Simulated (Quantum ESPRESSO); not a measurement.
## Au: 7 runs along one coordinate

System: Au (2 atoms in the cell).
Method: Kohn-Sham DFT of a periodic cell, LDA, GBRV 1.5 LDA, no spin polarisation (Quantum ESPRESSO 7.5).

The 7 runs differ only in the geometry, by an even scaling of the cell at fixed fractional positions. The structure derives from a Materials Project entry.

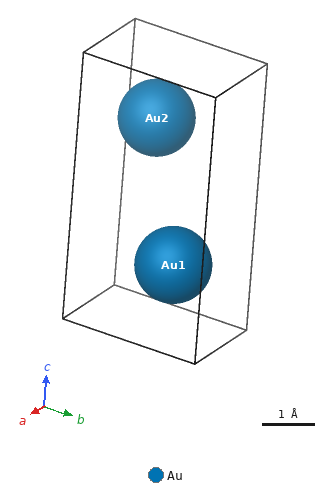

Figure 1. The structure of run 4 (spheres-only view of the cell of the calculation, seen slightly off an axis; atoms are numbered from 1 in the order of the input). An atom can appear more than once, as a periodic image.

## Input of run 4
```
&CONTROL
  calculation = 'scf'
  prefix = 'pwscf'
  outdir = './tmp'
  pseudo_dir = './pseudo'
  tstress = .true.
  disk_io = 'nowf'
/
&SYSTEM
  ibrav = 0
  nat = 2
  ntyp = 1
  ecutwfc = 45
  ecutrho = 360
  nbnd = 18
  occupations = 'smearing'
  smearing = 'fd'
  degauss = 0.00367493
/
&ELECTRONS
  conv_thr = 4d-10
  electron_maxstep = 120
  mixing_beta = 0.5
/
ATOMIC_SPECIES
Au   196.9666 au_lda_v1.uspp.F.UPF
CELL_PARAMETERS angstrom
   2.8154890579    0.0000000000    0.0000000000
  -0.0129553469    2.8201795887    0.0000000000
  -1.1378916452   -1.1854109603    4.9240140333
ATOMIC_POSITIONS crystal
Au     0.6728620000    0.6659620000    0.2740550000
Au     0.3271380000    0.3340380000    0.7259450000
K_POINTS automatic
10 10 6 0 0 0
```

Command:
```bash
OMP_NUM_THREADS=1 mpirun -n 2 pw.x -nk 2 -in pw.in > pw.out
```

Run 2 differs from it as follows:
```diff
-   2.8154890579    0.0000000000    0.0000000000
-  -0.0129553469    2.8201795887    0.0000000000
-  -1.1378916452   -1.1854109603    4.9240140333
+   2.7774372439    0.0000000000    0.0000000000
+  -0.0127802532    2.7820643814    0.0000000000
+  -1.1225128459   -1.1693899293    4.8574651452
```

## Results, with one run withheld

| run | volume per atom (Å³) | free energy per atom, from the lowest run given (meV) | pressure (GPa) |
| --- | --- | --- | --- |
| 1 | 18.376 | 0.00 | −4.84 |
| 2 | 18.767 | ? | ? |
| 3 | 19.158 | 36.51 | −10.09 |
| 4 | 19.549 | 63.42 | −12.15 |
| 5 | 19.940 | 94.99 | −13.90 |
| 6 | 20.331 | 130.52 | −15.40 |
| 7 | 20.722 | 169.42 | −16.66 |

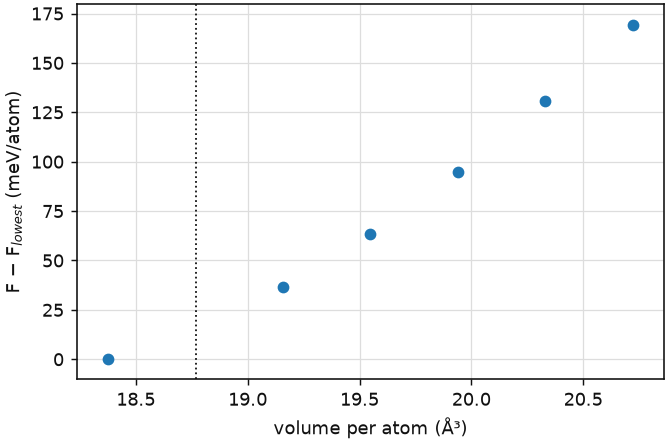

Figure 2. Free energy per atom of the runs given; the dotted line marks run 2.

Estimate the energy of run 2 from the others.

A cubic polynomial in V^(−2/3) (the Birch–Murnaghan form), fitted to the 6 runs given, misses them by at most 0.01 meV per atom. With x = V^(−2/3) − 0.13731 Å⁻², it reads F = 71.454 − 16794 x + 8.2511e+05 x² + 6.2458e+06 x³ (meV per atom). At run 2 it gives 15.07 meV per atom, and the run itself gives 15.06. The slope of the fit gives a pressure −dF/dV of −7.55 GPa there, and the run prints −7.67 GPa. The two needn't agree exactly: the fit is approximate, and the printed stress is taken on a finite basis. The fit has no minimum inside this range.

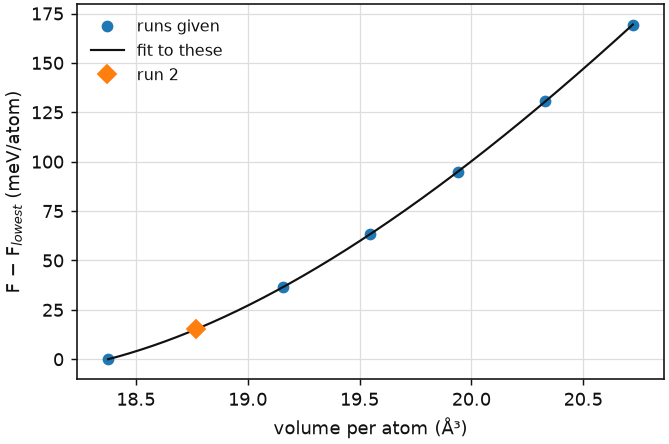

Figure 3. The fit and the withheld run.

## Some lines of the output (run 2)
```
[...]
     total energy              =    -229.76100242 Ry
     total energy              =    -229.80669965 Ry
     total energy              =    -229.80955897 Ry
     total energy              =    -229.80967273 Ry
     total energy              =    -229.80967902 Ry
     total energy              =    -229.80968555 Ry
     total energy              =    -229.80968500 Ry
     total energy              =    -229.80968547 Ry
     total energy              =    -229.80968549 Ry
     the Fermi energy is    12.9367 ev
!    total energy              =    -229.80968549 Ry
     The total energy is F=E-TS. E is the sum of the following terms:
     Computing stress (Cartesian axis) and pressure
          total   stress  (Ry/bohr**3)                   (kbar)     P=      -76.66
```

Notes: Spin–orbit coupling is left out, which matters for Au.

Timing: 7 timed runs behind this (LDA single point; inputs of 2 atoms) took 37 to 40 s of wall time each (median 39 s), on 2 MPI ranks of Intel Xeon 6975P-C (Granite Rapids). The hosts were shared, so the times are rough.
